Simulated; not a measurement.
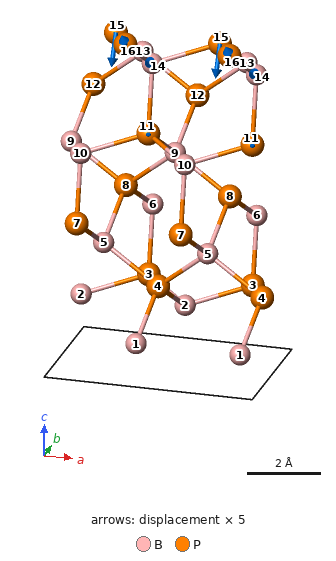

A constrained relaxation of a slab of composition BP (cut from the P6_3mc phase). The starting structure is drawn; blue arrows show the displacements, 5 times their true length.

Style: ball-and-stick. Shown: the 2 × 1 repeat of the cell, outlined in the plane, without the vacuum (origin shifted), slightly off an axis.

Case: clean slab, lower half held. The slab is the (1 0 1) face of BP. 8 atoms are held fixed.

All numbers below come from DFT PBEsol, scalar-relativistic, plane waves, PAW.

The input:
```yaml
crystal:
  lattice:
    - [3.1792999963, 0.0, 0.0]
    - [-1.5896499982, 5.9498446414, 0.0]
    - [0.0, 0.0, 25.642301506]
  atoms:
    - { symbol: B, position: [0.8747416799, 0.7494833598, 0.3314835058] }
    - { symbol: B, position: [0.1425873058, 0.2851746116, 0.3473479333] }
    - { symbol: P, position: [0.7277497411, 0.4554994822, 0.3670923712] }
    - { symbol: P, position: [0.995595367, 0.991190734, 0.3829567987] }
    - { symbol: B, position: [0.4818154353, 0.9636308706, 0.426670071] }
    - { symbol: B, position: [0.7496610612, 0.4993221224, 0.4425344985] }
    - { symbol: P, position: [0.3348234965, 0.6696469931, 0.4622789364] }
    - { symbol: P, position: [0.6026691224, 0.2053382449, 0.4781433639] }
    - { symbol: B, position: [0.0888891908, 0.1777783815, 0.5218566361] }
    - { symbol: B, position: [0.3567348167, 0.7134696333, 0.5377210636] }
    - { symbol: P, position: [0.941897252, 0.8837945039, 0.5574655015] }
    - { symbol: P, position: [0.2097428779, 0.4194857558, 0.573329929] }
    - { symbol: B, position: [0.6959629462, 0.3919258924, 0.6170432013] }
    - { symbol: B, position: [0.9638085721, 0.9276171442, 0.6329076288] }
    - { symbol: P, position: [0.5489710074, 0.0979420148, 0.6526520667] }
    - { symbol: P, position: [0.8168166333, 0.6336332666, 0.6685164942] }
basis:
  ecutwfc: 420
kpoints:
  mp_grid: { grid: [9, 5, 1] }
hamiltonian:
  xc: pbesol
scf:
  occupations: { method: gaussian, width: 0.05 }
output:
  forces: true
  eigenvalues: true
  write_density: true
  write_potential: true
  elf: true
  volumetric_format: npy
relax:
  adjacent_minimum: "off"
  f_tol: 0.03
  max_steps: 70
  constraints: [{ sites: [0, 1, 2, 3, 4, 5, 6, 7] }]
efield:
  axis: 3
  dipole_correction: true
  ramp_width: 0.04
```

Run as
```bash
dft run input.yaml --threads 2 --pin off --max-ram 5120MiB --backend cpu --events-out ev --progress --plain --runs-dir out
```

**Describe the change and its energy.**

The largest move is that of P15, 0.20 Å at 17° to the normal (−c side). By element the largest moves are P 0.20 Å, B 0.09 Å. The cell doesn't change. Some distances before and after: P11–B14 1.952 → 1.996 Å, B14–P15 1.952 → 1.918 Å, B13–P15 1.973 → 1.946 Å, B13–P16 1.952 → 1.968 Å. Bond angles that change, for instance: P11–B14–P15 109.1° → 101.3°, B13–P15–B14 109.9° → 116.3°, P11–B14–P16 109.9° → 113.7°. The energy falls by 0.116 eV per cell of the calculation in 4 geometry steps. Largest force component left free by the constraints: 0.94 eV/Å at the start, 0.013 eV/Å at the end. Cost: 5.3 min on 2 threads of Intel(R) Xeon(R) Processor @ 2.50GHz (Skylake/Cascade Lake), with other jobs on the host, peak memory 0.92 GiB.
